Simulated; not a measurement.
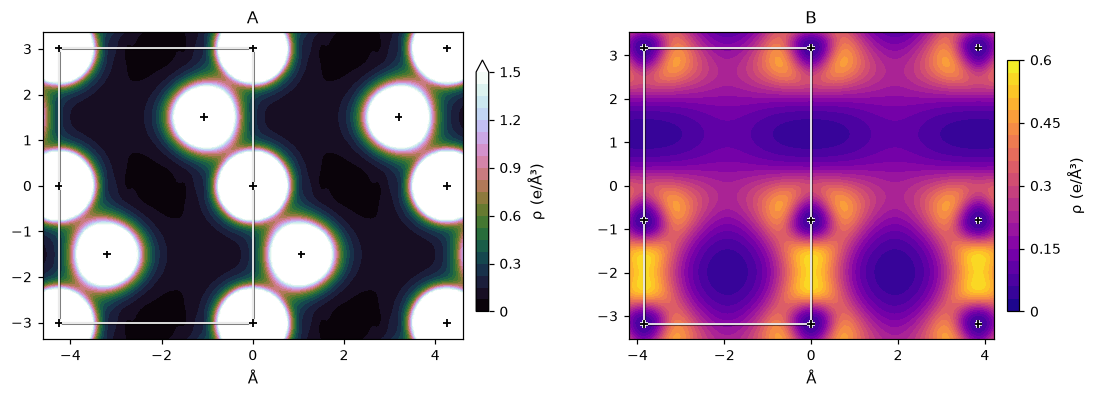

The valence charge density (pseudo) of 2 systems, each on a plane through atoms (crosses mark nuclei in the plane).

Computed with an electronic-structure code, DFT PBE, plane waves, PAW.

System 1: Cu2O, the (011) plane of the conventional cell. Space group Pn-3m; computed pressure about 3 GPa in this cell; computed without spin polarisation.

```
CELL_PARAMETERS angstrom
4.26000 0.00000 0.00000
0.00000 4.26000 0.00000
0.00000 0.00000 4.26000
ATOMIC_POSITIONS crystal
Cu 0.25000 0.25000 0.25000
Cu 0.25000 0.75000 0.75000
Cu 0.75000 0.75000 0.25000
Cu 0.75000 0.25000 0.75000
O 0.00000 0.00000 0.00000
O 0.50000 0.50000 0.50000
```

System 2: Si, the (010) plane of the conventional cell. Space group P6₃/mmc; a cell that goes back to a database of computed crystals (as listed there, or changed since), not necessarily the ambient phase.

Question: Which map belongs to which system?

Answer: Panel A is system 1, Cu2O: the plane holds Cu and O. Cu–O (1.84 Å): ρ is about 0.82 e/Å³ halfway. Panel B is system 2, Si: the plane holds Si. Si–Si (2.38 Å): ρ at the midpoint is about 0.55 e/Å³.

Time and hardware: of two timed runs behind this (inputs of 4 to 6 atoms), the shorter took 2.5 s of wall time and the longer 5.1 s, on one thread of Arm Neoverse V2 or Intel Xeon 6975P-C (Granite Rapids). The hosts were shared, and the program was a development build.
